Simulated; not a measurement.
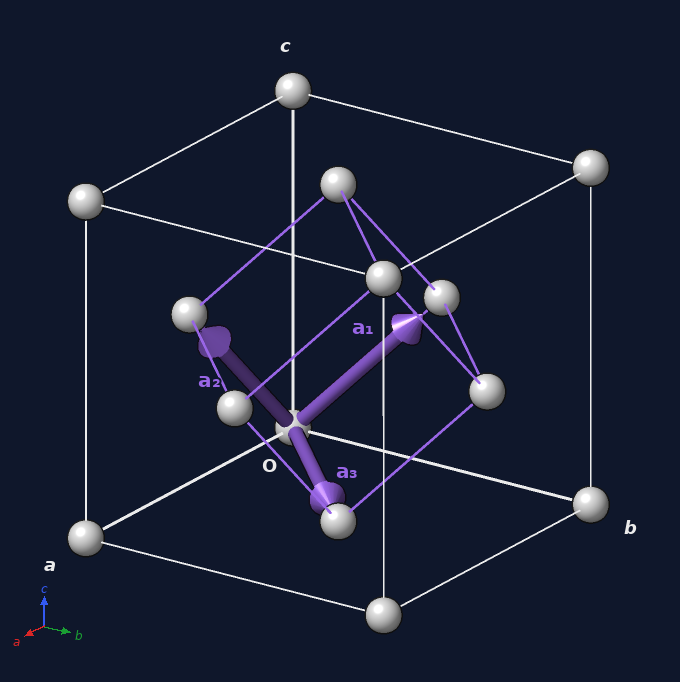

The conventional cell (thin) and a primitive cell (coloured, vectors a₁, a₂, a₃), with the lattice points alone. Crystal: V, the end point of a relaxation with DFT PBEsol, scalar-relativistic, plane waves, PAW. The drawing is computed from the coordinates (standard cell, symmetry found to 0.002 Å).

a = 3.769 Å, b = 3.769 Å, c = 3.769 Å, α = 90.00°, β = 90.00°, γ = 90.00°.

**What is the centring, and how are the primitive vectors built?**

F, face-centred cubic, with lattice points at (0, 0, 0), (1/2, 1/2, 0), (1/2, 0, 1/2), (0, 1/2, 1/2). a₁ = 1/2 b + 1/2 c; a₂ = 1/2 a + 1/2 c; a₃ = 1/2 a + 1/2 b.

**Give the primitive cell's size and content.**

Edges 2.665, 2.665, 2.665 Å; angles 60.00°, 60.00°, 60.00°; volume 13.39 Å³, 1/4 of the conventional cell; 1 of its 4 atoms.

Run time: the PBEsol cell relaxation behind this took 7.2 s of wall time on 2 threads (processor not recorded). The program was a development build.
